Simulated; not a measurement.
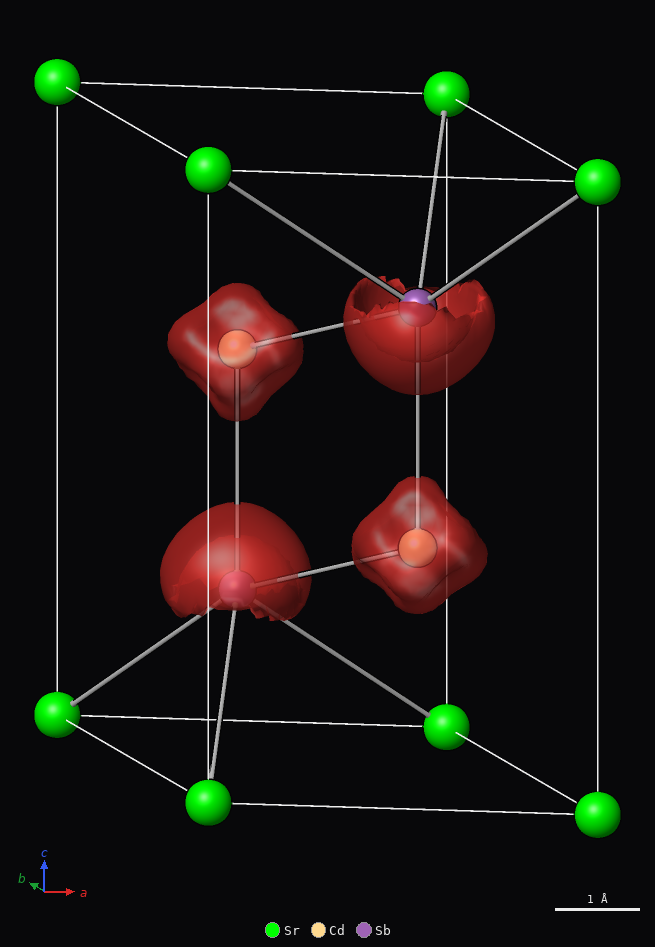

SrCd₂Sb₂. Density of the Kohn–Sham states from −10.4 to −9.8 eV about the Fermi level (a separate group of bands), scaled to one electron a cell: red surface at 0.03 1/Å³, in the conventional cell seen slightly off an axis.

Space group P-3m1; the calculation finds a residual pressure of about −2 GPa at this fixed cell. No gap opens at this level; semilocal functionals can close small gaps. Spin-orbit coupling, left out here, splits and shifts the levels of such heavy elements, by tenths of an eV up to several eV.

All numbers below come from DFT LDA, scalar-relativistic, plane waves, PAW.

Core electrons are frozen (PAW), so the fields are smoothed inside the atomic spheres.

Input

```
crystal:
  lattice:
    - [4.709, 0.0, 0.0]
    - [-2.3545, 4.0781136264, 0.0]
    - [0.0, 0.0, 7.822]
  atoms:
    - { symbol: Sr, position: [0.0, 0.0, 0.0] }
    - { symbol: Cd, position: [0.3333333333, 0.6666666667, 0.6308] }
    - { symbol: Cd, position: [0.6666666667, 0.3333333333, 0.3692] }
    - { symbol: Sb, position: [0.3333333333, 0.6666666667, 0.2508] }
    - { symbol: Sb, position: [0.6666666667, 0.3333333333, 0.7492] }
basis:
  ecutwfc: 420
  fft_grid_basis: typed
kpoints:
  mp_grid: { grid: [9, 9, 6] }
hamiltonian:
  xc: lda
  pseudopotentials: { kind: paw }
scf:
  occupations: { method: gaussian, width: 0.05 }
  n_extra_bands: 6
output:
  forces: true
  stress: false
  eigenvalues: true
  bader: false
  write_density: false
  volumetric_format: npy
  band_densities:
    - { e_range: [-0.25, 0.25] }
    - { e_range: [-1.2, 0.0] }
    - { e_range: [0.0, 1.2] }
    - { e_range: [-4.85, -3.22] }
    - { e_range: [-3.22, -1.61] }
    - { e_range: [-9.02, -7.76] }
    - { e_range: [-10.36, -9.85] }
  dos:
    e_range: [-30, 8]
    de: 0.02
    method: { smearing: { sigma: 0.03, scheme: gaussian } }
    projected: { site_lists: { Cd: [Cd], Sb: [Sb], Sr: [Sr] } }
checkpoint:
  read: start.run
  write: ck
  compress: false
  write_wavefunctions: false
  write_every: 100000
```

Run with:

```sh
dft run input.yaml --threads 2 --pin off --max-ram 4096MiB --backend cpu --events-out ev --progress --plain --runs-dir out
```

The picture shows the conventional cell (a = 4.71 Å, b = 4.71 Å, c = 7.82 Å, α = 90.00°, β = 90.00°, γ = 120.00°).

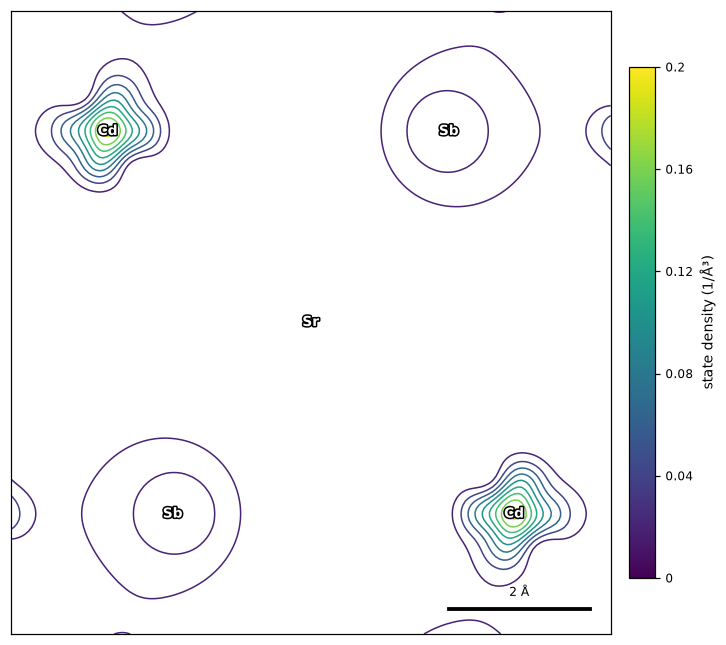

The same field as a map on the (110) plane of the conventional cell.

Q: What is the character of these states?

A: Löwdin projections on the PAW files' atomic orbitals give Sb 5s (50 %) and Cd 4d (35 %). In space (atomic cells sized by Bader volumes) the density divides as Sb about 55 %, Cd about 40 % and Sr little. The group holds 4 electrons when full, in the cell of the calculation (5 atoms).

The run took 18 s on 2 threads of Arm Neoverse V1 (shared host), peak memory 0.57 GiB.
